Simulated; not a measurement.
# Molecular dynamics, with input and output: Mg₈CuO₈ (charge +1) (part 1 of 3)

System: Mg₈CuO₈ (defect cell, 17 atoms in the cell, total charge +1).
Method: DFT PBE, scalar-relativistic, plane waves, PAW, no spin polarisation.

The structure derives from an entry of the Crystallography Open Database. It belongs to a series of runs on one base structure; here: dynamics from the last frame of the run before.

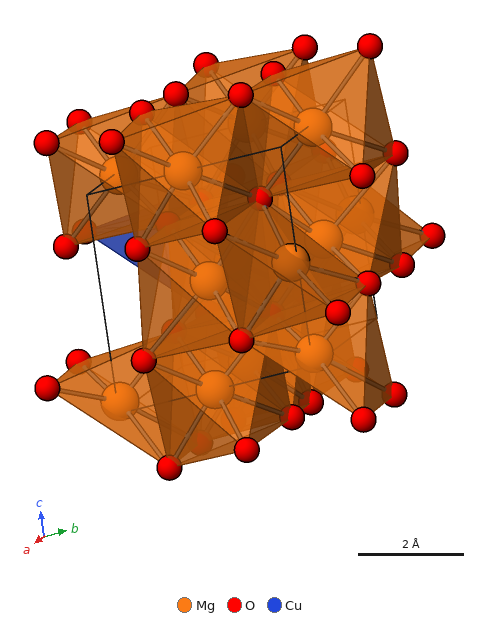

**Figure 1.** The input geometry (polyhedral view of the cell of the calculation, seen slightly off an axis; polyhedra are completed across the faces of the cell).

### Summary

```csv
quantity,value
outcome,finished
mean temperature over the second half,1242 K
trajectory,"300 steps, 450 fs"
ensemble,nvt_nose_hoover
temperature in the input,1260.0 K
time step,1.5 fs
electrons treated,146
potential energy (free energy of the electrons) (last step),−26568.8982 eV
Fermi energy (last step),18.212 eV
largest force (length of the vector) (last step),3.847 eV/Å
hardware,"1 thread of Arm Neoverse V1, 24 GiB of memory available, shared host"
wall time,19 min
peak memory,0.46 GiB
```

### Notes

The run has no spin polarisation, so a magnetic state may lie lower. The k-point mesh may be coarse for a cell of this size, so the results may not be converged. So short a trajectory is not equilibrated.

### The input
```yaml
crystal:
  lattice:
    - [0.0, 3.865, 3.865]
    - [3.865, 0.0, 3.865]
    - [3.865, 3.865, 0.0]
  atoms:
    - { symbol: Mg, position: [-0.03359659, 0.00273334, 0.04843701] }
    - { symbol: O, position: [0.26031482, 0.25500599, 0.24339529] }
    - { symbol: Mg, position: [-0.00092246, -0.03471045, 0.47890729] }
    - { symbol: O, position: [0.23264283, 0.29469038, 0.73940886] }
    - { symbol: Mg, position: [0.00448795, 0.49774383, 0.00236751] }
    - { symbol: O, position: [0.25363607, 0.75302838, 0.22579791] }
    - { symbol: Mg, position: [-0.01798636, 0.53986398, 0.48580466] }
    - { symbol: O, position: [0.27683218, 0.70780769, 0.73940896] }
    - { symbol: Mg, position: [0.51402178, 0.00232492, -0.01599985] }
    - { symbol: O, position: [0.7422702, 0.24397642, 0.26652291] }
    - { symbol: Mg, position: [0.54274616, -0.01643523, 0.48222185] }
    - { symbol: O, position: [0.7312313, 0.28892582, 0.74578525] }
    - { symbol: Mg, position: [0.48687533, 0.49620276, 0.01702659] }
    - { symbol: O, position: [0.75909038, 0.75322141, 0.23882633] }
    - { symbol: Mg, position: [0.51981807, 0.51039498, 0.48103479] }
    - { symbol: O, position: [0.7322995, 0.76447823, 0.75793048] }
    - { symbol: Cu, position: [0.11969388, 0.10870718, 0.64344732] }
total_charge: 1
basis:
  ecutwfc: 420.0
kpoints:
  mp_grid: { grid: [2, 2, 2] }
hamiltonian:
  xc: pbe
scf:
  occupations: { method: fermi_dirac, width: 0.05 }
  lower_state_search: "off"
md:
  timestep: 1.5
  n_steps: 300
  ensemble: nvt_nose_hoover
  temperature: 1260.0
  initial_velocities: maxwell_boltzmann
  seed: 140432
  nose_hoover: { tau: 200.0, chain_length: 3 }
```

Launched with:
```bash
dft run input.yaml --threads 1 --pin off --max-ram 3072MiB --backend cpu --events-out ev --progress --plain --runs-dir out
```

### The program's output
```
Warning: md: disabling space-group detection — thermal motion breaks the input geometry's symmetry, so no spatial operation reduces the k-mesh or symmetrises the density; time reversal is kept, so that k and −k are solved as one point where they differ and the mesh holds both, and exact exchange and, on two spinor components, a DFT+U term hold to it where the run has them: on two components no moment then forms, and a state that bears one, which a typed moment (crystal.atoms[].spin; refused beside efield: under a hybrid functional) reaches, can lie lower, under hf by electronvolts; crystal.symmetry.detect: false (a key that needs symmetry detection or time reversal refuses this as the deck is read) with time_reversal: false beside it drops time reversal too
Engine: dft, aarch64-unknown-linux-gnu
Pseudopotentials: kind: paw
Pseudopotential: Mg, paw, valence charge 10, recommended cutoff 420 eV (normal), Mg.paw
Pseudopotential: O, paw, valence charge 6, recommended cutoff 420 eV (normal), O.paw
Pseudopotential: Cu, paw, valence charge 19, recommended cutoff 420 eV (normal), Cu.paw
Functional definition: PBE
  parameter kappa = 0.804
  parameter beta = 0.06672455060314922
  exchange = pbe_x(kappa = kappa, mu = beta*pi^2/3)
  correlation = pbe_c(beta = beta)
Crystal: 17 atoms, lattice volume = 115.472 Å³
Basis set: ecut = 420 eV, 2229 PW (Γ), exchange–correlation on 80×80×80 points (8 copies of the dense FFT grid, shifted against one another)
Bands: 90, of which v1, the nominal top of the filled ones, is band 73 counted from 1 (72 counted from 0)
Symmetry: 1 space group operations
k-points: 8
Non-local potential: Mg, projectors of the file, l = 0: 3, l = 1: 2, l = 2: 1
Non-local potential: O, projectors of the file, l = 0: 2, l = 1: 2, l = 2: 1
Non-local potential: Cu, projectors of the file, l = 0: 3, l = 1: 2, l = 2: 3, l = 3: 1
PAW form: soft (Blöchl's): semilocal exchange-correlation on the pseudo side does not see the compensation charge
PAW one-centre angular grid: Mg, 110 points (default); XC on 64 Gauss nodes
PAW one-centre angular grid: O, 110 points (default); XC on 64 Gauss nodes
PAW one-centre angular grid: Cu, 590 points (default); XC on 64 Gauss nodes
Initial density: superposition of atomic densities (neutral atoms scaled as one to the charged cell's electrons: chi_scale 0, normalization atom), corrected by the library's trained network
Initial wavefunctions: pseudopotential atomic-orbital guess
Functional: x = pbe(κ = 0.804, μ = 0.2195149727645171), c = pbe(β = 0.06672455060314922)
SCF iter   1: F=—  HF=-26570.303747 eV  |F-HF|=—  |Δ(HF+E_count)|=         —  Δρ=5.59e-2  dr2=2.30e0  ethr=1.77e-3  ⟨swp⟩=5.5  Hψ=2728  notcnv=0  defer=49
preconditioner: auto → Resta (q_TF=auto, 2.837 Å⁻¹)  ε∞=3.7  [insulator: Δε(μ)=5.673 eV  Ē_g=18.102 eV  σ=0.050 eV  W_gap=1.00  n_scr=58 (ndim 8)  ℏωp=29.7 eV  f_vac=0.000  D(μ)=0.00/eV (n_scr^D=0)  ε∞_Penn≈3.7]
SCF iter   2: F=—  HF=-26569.836132 eV  |F-HF|=—  |Δ(HF+E_count)|=   4.68e-1  Δρ=2.23e-2  dr2=2.74e-1  ethr=1.58e-3  ⟨swp⟩=2.8  Hψ=1477  notcnv=0  defer=81
SCF iter   3: F=—  HF=-26569.651517 eV  |F-HF|=—  |Δ(HF+E_count)|=   1.85e-1  Δρ=1.26e-2  dr2=1.54e-1  ethr=1.88e-4  ⟨swp⟩=2.0  Hψ=1471  notcnv=0  defer=81
SCF iter   4: F=—  HF=-26569.611405 eV  |F-HF|=—  |Δ(HF+E_count)|=   4.01e-2  Δρ=3.35e-3  dr2=1.12e-2  ethr=1.06e-4  ⟨swp⟩=2.0  Hψ=904  notcnv=0  defer=81
SCF iter   5: F=—  HF=-26569.613605 eV  |F-HF|=—  |Δ(HF+E_count)|=   2.20e-3  Δρ=1.99e-3  dr2=2.83e-3  ethr=7.66e-6  ⟨swp⟩=2.1  Hψ=1461  notcnv=0  defer=78
SCF iter   6: F=—  HF=-26569.613009 eV  |F-HF|=—  |Δ(HF+E_count)|=   5.96e-4  Δρ=8.29e-4  dr2=5.02e-4  ethr=1.94e-6  ⟨swp⟩=2.0  Hψ=1226  notcnv=0  defer=78
SCF iter   7: F=—  HF=-26569.612972 eV  |F-HF|=—  |Δ(HF+E_count)|=   3.69e-5  Δρ=2.55e-4  dr2=4.95e-5  ethr=3.44e-7  ⟨swp⟩=2.0  Hψ=805  notcnv=0  defer=78
SCF iter   8: F=—  HF=-26569.612992 eV  |F-HF|=—  |Δ(HF+E_count)|=   2.03e-5  Δρ=6.46e-5  dr2=3.20e-6  ethr=3.39e-8  ⟨swp⟩=2.0  Hψ=1226  notcnv=0  defer=78
SCF iter   9: F=—  HF=-26569.613007 eV  |F-HF|=—  |Δ(HF+E_count)|=   1.44e-5  Δρ=2.34e-5  dr2=4.15e-7  ethr=2.19e-9  ⟨swp⟩=2.0  Hψ=937  notcnv=0  defer=78
SCF iter  10: F=—  HF=-26569.613006 eV  |F-HF|=—  |Δ(HF+E_count)|=   8.58e-8  Δρ=4.99e-6  dr2=2.04e-8  ethr=2.84e-10  ⟨swp⟩=2.0  Hψ=913  notcnv=0  defer=78
SCF iter  11: F=-26569.613006 eV  HF=-26569.613006 eV  |F-HF|=5.91e-9  |Δ(HF+E_count)|=   1.00e-8  Δρ=2.33e-6  dr2=3.97e-9  ethr=1.16e-11  ⟨swp⟩=4.0  Hψ=2406  notcnv=0
SCF 1 converged in 11 iterations: F = -26569.613006 eV  dr2 = 3.97e-9
  greatest PAW one-centre occupation: 1.002 electrons in one spin orbital (limit 2), on the Mg atom at site 0 (counted from 0), in its partial waves of l = 1
md step     0: t =     0.00 fs  T =  1260.0 K  F+E_penalty+E_count = -26569.61300648 eV  E_kin = 2.605882 eV  conserved = -26567.00712490 eV  (11 SCF iters)
Initial density: handed on by an earlier stage of this run
Initial wavefunctions: those handed on with the density
iter 1 solved again at ethr=1.41e-5 eV; its pass at ethr=3.10e-3 eV (dr2=2.06e-2 eV) is discarded
SCF iter   1: F=—  HF=-26569.613652 eV  |F-HF|=—  |Δ(HF+E_count)|=         —  Δρ=4.99e-3  dr2=2.10e-2  ethr=1.41e-5  ⟨swp⟩=3.1  Hψ=3708  notcnv=0
preconditioner: auto → Resta (q_TF=auto, 2.837 Å⁻¹)  ε∞=3.8  [insulator: Δε(μ)=4.809 eV  Ē_g=17.912 eV  σ=0.050 eV  W_gap=1.00  n_scr=58 (ndim 8)  ℏωp=29.7 eV  f_vac=0.000  D(μ)=0.00/eV (n_scr^D=0)  ε∞_Penn≈3.8]
SCF iter   2: F=—  HF=-26569.608321 eV  |F-HF|=—  |Δ(HF+E_count)|=   5.33e-3  Δρ=2.56e-3  dr2=5.67e-3  ethr=1.41e-5  ⟨swp⟩=2.0  Hψ=832  notcnv=0
SCF iter   3: F=—  HF=-26569.606774 eV  |F-HF|=—  |Δ(HF+E_count)|=   1.55e-3  Δρ=8.16e-4  dr2=5.30e-4  ethr=3.88e-6  ⟨swp⟩=2.0  Hψ=1158  notcnv=0
SCF iter   4: F=—  HF=-26569.606693 eV  |F-HF|=—  |Δ(HF+E_count)|=   8.14e-5  Δρ=4.27e-4  dr2=1.15e-4  ethr=3.63e-7  ⟨swp⟩=2.0  Hψ=1304  notcnv=0
SCF iter   5: F=—  HF=-26569.606629 eV  |F-HF|=—  |Δ(HF+E_count)|=   6.38e-5  Δρ=1.50e-4  dr2=1.21e-5  ethr=7.90e-8  ⟨swp⟩=2.0  Hψ=1304  notcnv=0
SCF iter   6: F=—  HF=-26569.606657 eV  |F-HF|=—  |Δ(HF+E_count)|=   2.82e-5  Δρ=4.39e-5  dr2=1.13e-6  ethr=8.31e-9  ⟨swp⟩=2.0  Hψ=1232  notcnv=0
SCF iter   7: F=—  HF=-26569.606658 eV  |F-HF|=—  |Δ(HF+E_count)|=   2.41e-7  Δρ=1.24e-5  dr2=1.13e-7  ethr=7.76e-10  ⟨swp⟩=2.0  Hψ=985  notcnv=0
SCF iter   8: F=-26569.606658 eV  HF=-26569.606658 eV  |F-HF|=1.38e-9  |Δ(HF+E_count)|=   1.11e-8  Δρ=2.69e-6  dr2=5.85e-9  ethr=1.16e-11  ⟨swp⟩=4.1  Hψ=2499  notcnv=0
SCF 2 converged in 8 iterations: F = -26569.606658 eV  dr2 = 5.85e-9
md step     1: t =     1.50 fs  T =  1257.3 K  F+E_penalty+E_count = -26569.60665753 eV  E_kin = 2.600285 eV  conserved = -26567.00637280 eV  (8 SCF iters)
[... from here on the SCF iterations and repeated set-up lines of each step are left out, up to the last step ...]
md step     2: t =     3.00 fs  T =  1224.1 K  F+E_penalty+E_count = -26569.53669826 eV  E_kin = 2.531541 eV  conserved = -26567.00515914 eV  (8 SCF iters)
md step     3: t =     4.50 fs  T =  1169.9 K  F+E_penalty+E_count = -26569.42316778 eV  E_kin = 2.419442 eV  conserved = -26567.00373720 eV  (8 SCF iters)
md step     4: t =     6.00 fs  T =  1105.9 K  F+E_penalty+E_count = -26569.28954533 eV  E_kin = 2.287209 eV  conserved = -26567.00237655 eV  (8 SCF iters)
md step     5: t =     7.50 fs  T =  1043.0 K  F+E_penalty+E_count = -26569.15835513 eV  E_kin = 2.157115 eV  conserved = -26567.00133819 eV  (5 SCF iters)
md step     6: t =     9.00 fs  T =   989.4 K  F+E_penalty+E_count = -26569.04698188 eV  E_kin = 2.046340 eV  conserved = -26567.00083444 eV  (4 SCF iters)
md step     7: t =    10.50 fs  T =   949.5 K  F+E_penalty+E_count = -26568.96437424 eV  E_kin = 1.963744 eV  conserved = -26567.00096171 eV  (4 SCF iters)
md step     8: t =    12.00 fs  T =   922.8 K  F+E_penalty+E_count = -26568.90968104 eV  E_kin = 1.908580 eV  conserved = -26567.00161976 eV  (4 SCF iters)
md step     9: t =    13.50 fs  T =   905.3 K  F+E_penalty+E_count = -26568.87400240 eV  E_kin = 1.872290 eV  conserved = -26567.00247069 eV  (4 SCF iters)
md step    10: t =    15.00 fs  T =   891.4 K  F+E_penalty+E_count = -26568.84563268 eV  E_kin = 1.843650 eV  conserved = -26567.00303535 eV  (8 SCF iters)
md step    11: t =    16.50 fs  T =   877.9 K  F+E_penalty+E_count = -26568.81716730 eV  E_kin = 1.815622 eV  conserved = -26567.00294831 eV  (4 SCF iters)
md step    12: t =    18.00 fs  T =   865.7 K  F+E_penalty+E_count = -26568.79076944 eV  E_kin = 1.790359 eV  conserved = -26567.00222116 eV  (4 SCF iters)
md step    13: t =    19.50 fs  T =   860.1 K  F+E_penalty+E_count = -26568.77784971 eV  E_kin = 1.778823 eV  conserved = -26567.00130281 eV  (4 SCF iters)
md step    14: t =    21.00 fs  T =   867.6 K  F+E_penalty+E_count = -26568.79237361 eV  E_kin = 1.794337 eV  conserved = -26567.00084312 eV  (4 SCF iters)
md step    15: t =    22.50 fs  T =   891.4 K  F+E_penalty+E_count = -26568.84137137 eV  E_kin = 1.843510 eV  conserved = -26567.00127208 eV  (4 SCF iters)
md step    16: t =    24.00 fs  T =   928.5 K  F+E_penalty+E_count = -26568.91871870 eV  E_kin = 1.920327 eV  conserved = -26567.00249014 eV  (4 SCF iters)
md step    17: t =    25.50 fs  T =   970.7 K  F+E_penalty+E_count = -26569.00661109 eV  E_kin = 2.007580 eV  conserved = -26567.00390550 eV  (4 SCF iters)
md step    18: t =    27.00 fs  T =  1008.2 K  F+E_penalty+E_count = -26569.08417421 eV  E_kin = 2.085107 eV  conserved = -26567.00480420 eV  (4 SCF iters)
md step    19: t =    28.50 fs  T =  1034.6 K  F+E_penalty+E_count = -26569.13780953 eV  E_kin = 2.139669 eV  conserved = -26567.00481542 eV  (4 SCF iters)
md step    20: t =    30.00 fs  T =  1049.3 K  F+E_penalty+E_count = -26569.16655409 eV  E_kin = 2.170069 eV  conserved = -26567.00416250 eV  (8 SCF iters)
md step    21: t =    31.50 fs  T =  1056.0 K  F+E_penalty+E_count = -26569.17884942 eV  E_kin = 2.184058 eV  conserved = -26567.00352345 eV  (4 SCF iters)
md step    22: t =    33.00 fs  T =  1058.5 K  F+E_penalty+E_count = -26569.18285230 eV  E_kin = 2.189127 eV  conserved = -26567.00355779 eV  (4 SCF iters)
md step    23: t =    34.50 fs  T =  1055.8 K  F+E_penalty+E_count = -26569.17706846 eV  E_kin = 2.183612 eV  conserved = -26567.00443072 eV  (4 SCF iters)
md step    24: t =    36.00 fs  T =  1041.8 K  F+E_penalty+E_count = -26569.14807288 eV  E_kin = 2.154535 eV  conserved = -26567.00568524 eV  (5 SCF iters)
md step    25: t =    37.50 fs  T =  1007.7 K  F+E_penalty+E_count = -26569.07722913 eV  E_kin = 2.084053 eV  conserved = -26567.00651358 eV  (5 SCF iters)
md step    26: t =    39.00 fs  T =   948.1 K  F+E_penalty+E_count = -26568.95257348 eV  E_kin = 1.960890 eV  conserved = -26567.00620306 eV  (4 SCF iters)
md step    27: t =    40.50 fs  T =   865.7 K  F+E_penalty+E_count = -26568.77932274 eV  E_kin = 1.790487 eV  conserved = -26567.00450693 eV  (4 SCF iters)
md step    28: t =    42.00 fs  T =   772.9 K  F+E_penalty+E_count = -26568.58342189 eV  E_kin = 1.598388 eV  conserved = -26567.00180561 eV  (4 SCF iters)
md step    29: t =    43.50 fs  T =   688.8 K  F+E_penalty+E_count = -26568.40572672 eV  E_kin = 1.424558 eV  conserved = -26566.99898942 eV  (4 SCF iters)
md step    30: t =    45.00 fs  T =   633.6 K  F+E_penalty+E_count = -26568.28861786 eV  E_kin = 1.310388 eV  conserved = -26566.99707128 eV  (8 SCF iters)
md step    31: t =    46.50 fs  T =   620.9 K  F+E_penalty+E_count = -26568.26083868 eV  E_kin = 1.284039 eV  conserved = -26566.99668297 eV  (4 SCF iters)
md step    32: t =    48.00 fs  T =   653.4 K  F+E_penalty+E_count = -26568.32798504 eV  E_kin = 1.351242 eV  conserved = -26566.99776102 eV  (4 SCF iters)
md step    33: t =    49.50 fs  T =   723.3 K  F+E_penalty+E_count = -26568.47318194 eV  E_kin = 1.495834 eV  conserved = -26566.99967221 eV  (4 SCF iters)
md step    34: t =    51.00 fs  T =   816.4 K  F+E_penalty+E_count = -26568.66618794 eV  E_kin = 1.688378 eV  conserved = -26567.00167320 eV  (5 SCF iters)
md step    35: t =    52.50 fs  T =   917.2 K  F+E_penalty+E_count = -26568.87451236 eV  E_kin = 1.896885 eV  conserved = -26567.00329766 eV  (5 SCF iters)
md step    36: t =    54.00 fs  T =  1012.6 K  F+E_penalty+E_count = -26569.07087702 eV  E_kin = 2.094199 eV  conserved = -26567.00442349 eV  (4 SCF iters)
md step    37: t =    55.50 fs  T =  1093.1 K  F+E_penalty+E_count = -26569.23568227 eV  E_kin = 2.260633 eV  conserved = -26567.00511232 eV  (3 SCF iters)
md step    38: t =    57.00 fs  T =  1152.6 K  F+E_penalty+E_count = -26569.35655073 eV  E_kin = 2.383691 eV  conserved = -26567.00543504 eV  (4 SCF iters)
md step    39: t =    58.50 fs  T =  1188.1 K  F+E_penalty+E_count = -26569.42741810 eV  E_kin = 2.457222 eV  conserved = -26567.00541849 eV  (4 SCF iters)
md step    40: t =    60.00 fs  T =  1199.5 K  F+E_penalty+E_count = -26569.44798291 eV  E_kin = 2.480816 eV  conserved = -26567.00511192 eV  (8 SCF iters)
md step    41: t =    61.50 fs  T =  1188.8 K  F+E_penalty+E_count = -26569.42268055 eV  E_kin = 2.458695 eV  conserved = -26567.00467372 eV  (4 SCF iters)
md step    42: t =    63.00 fs  T =  1159.2 K  F+E_penalty+E_count = -26569.35824287 eV  E_kin = 2.397314 eV  conserved = -26567.00433529 eV  (4 SCF iters)
md step    43: t =    64.50 fs  T =  1113.2 K  F+E_penalty+E_count = -26569.26041553 eV  E_kin = 2.302244 eV  conserved = -26567.00423541 eV  (4 SCF iters)
md step    44: t =    66.00 fs  T =  1052.4 K  F+E_penalty+E_count = -26569.13214392 eV  E_kin = 2.176531 eV  conserved = -26567.00424577 eV  (4 SCF iters)
md step    45: t =    67.50 fs  T =   978.1 K  F+E_penalty+E_count = -26568.97568597 eV  E_kin = 2.022832 eV  conserved = -26567.00394032 eV  (4 SCF iters)
md step    46: t =    69.00 fs  T =   894.3 K  F+E_penalty+E_count = -26568.79893359 eV  E_kin = 1.849533 eV  conserved = -26567.00280291 eV  (4 SCF iters)
md step    47: t =    70.50 fs  T =   811.1 K  F+E_penalty+E_count = -26568.62262565 eV  E_kin = 1.677555 eV  conserved = -26567.00064522 eV  (4 SCF iters)
md step    48: t =    72.00 fs  T =   745.6 K  F+E_penalty+E_count = -26568.48233154 eV  E_kin = 1.541969 eV  conserved = -26566.99798968 eV  (5 SCF iters)
md step    49: t =    73.50 fs  T =   717.3 K  F+E_penalty+E_count = -26568.41991032 eV  E_kin = 1.483514 eV  conserved = -26566.99602589 eV  (4 SCF iters)
md step    50: t =    75.00 fs  T =   740.4 K  F+E_penalty+E_count = -26568.46545871 eV  E_kin = 1.531200 eV  conserved = -26566.99596096 eV  (8 SCF iters)
md step    51: t =    76.50 fs  T =   814.9 K  F+E_penalty+E_count = -26568.61948363 eV  E_kin = 1.685335 eV  conserved = -26566.99814313 eV  (4 SCF iters)
md step    52: t =    78.00 fs  T =   924.8 K  F+E_penalty+E_count = -26568.84783642 eV  E_kin = 1.912710 eV  conserved = -26567.00176270 eV  (4 SCF iters)
md step    53: t =    79.50 fs  T =  1043.4 K  F+E_penalty+E_count = -26569.09365657 eV  E_kin = 2.157931 eV  conserved = -26567.00541888 eV  (4 SCF iters)
md step    54: t =    81.00 fs  T =  1142.8 K  F+E_penalty+E_count = -26569.29833981 eV  E_kin = 2.363509 eV  conserved = -26567.00797267 eV  (5 SCF iters)
md step    55: t =    82.50 fs  T =  1202.6 K  F+E_penalty+E_count = -26569.41924826 eV  E_kin = 2.487143 eV  conserved = -26567.00898303 eV  (4 SCF iters)
md step    56: t =    84.00 fs  T =  1213.4 K  F+E_penalty+E_count = -26569.43739762 eV  E_kin = 2.509548 eV  conserved = -26567.00860083 eV  (4 SCF iters)
md step    57: t =    85.50 fs  T =  1176.6 K  F+E_penalty+E_count = -26569.35608850 eV  E_kin = 2.433454 eV  conserved = -26567.00723872 eV  (4 SCF iters)
md step    58: t =    87.00 fs  T =  1101.5 K  F+E_penalty+E_count = -26569.19506917 eV  E_kin = 2.278059 eV  conserved = -26567.00531686 eV  (4 SCF iters)
md step    59: t =    88.50 fs  T =  1002.2 K  F+E_penalty+E_count = -26568.98408508 eV  E_kin = 2.072694 eV  conserved = -26567.00315760 eV  (4 SCF iters)
md step    60: t =    90.00 fs  T =   895.3 K  F+E_penalty+E_count = -26568.75758328 eV  E_kin = 1.851538 eV  conserved = -26567.00098651 eV  (8 SCF iters)
md step    61: t =    91.50 fs  T =   797.6 K  F+E_penalty+E_count = -26568.55069742 eV  E_kin = 1.649533 eV  conserved = -26566.99900276 eV  (4 SCF iters)
md step    62: t =    93.00 fs  T =   724.7 K  F+E_penalty+E_count = -26568.39566102 eV  E_kin = 1.498728 eV  conserved = -26566.99744877 eV  (3 SCF iters)
md step    63: t =    94.50 fs  T =   688.6 K  F+E_penalty+E_count = -26568.31766941 eV  E_kin = 1.424130 eV  conserved = -26566.99661874 eV  (4 SCF iters)
md step    64: t =    96.00 fs  T =   695.8 K  F+E_penalty+E_count = -26568.33008831 eV  E_kin = 1.438972 eV  conserved = -26566.99678652 eV  (5 SCF iters)
md step    65: t =    97.50 fs  T =   744.9 K  F+E_penalty+E_count = -26568.43025615 eV  E_kin = 1.540642 eV  conserved = -26566.99806512 eV  (5 SCF iters)
md step    66: t =    99.00 fs  T =   826.5 K  F+E_penalty+E_count = -26568.59795811 eV  E_kin = 1.709242 eV  conserved = -26567.00028281 eV  (4 SCF iters)
md step    67: t =   100.50 fs  T =   923.7 K  F+E_penalty+E_count = -26568.79830196 eV  E_kin = 1.910456 eV  conserved = -26567.00296375 eV  (4 SCF iters)
md step    68: t =   102.00 fs  T =  1016.8 K  F+E_penalty+E_count = -26568.98927738 eV  E_kin = 2.102983 eV  conserved = -26567.00542301 eV  (4 SCF iters)
md step    69: t =   103.50 fs  T =  1087.4 K  F+E_penalty+E_count = -26569.13237996 eV  E_kin = 2.248943 eV  conserved = -26567.00697486 eV  (4 SCF iters)
md step    70: t =   105.00 fs  T =  1123.8 K  F+E_penalty+E_count = -26569.20308316 eV  E_kin = 2.324121 eV  conserved = -26567.00718373 eV  (9 SCF iters)
md step    71: t =   106.50 fs  T =  1123.9 K  F+E_penalty+E_count = -26569.19747496 eV  E_kin = 2.324469 eV  conserved = -26567.00603418 eV  (4 SCF iters)
SCF 300 converged in 4 iterations: F = -26569.005663 eV  dr2 = 1.25e-8
```
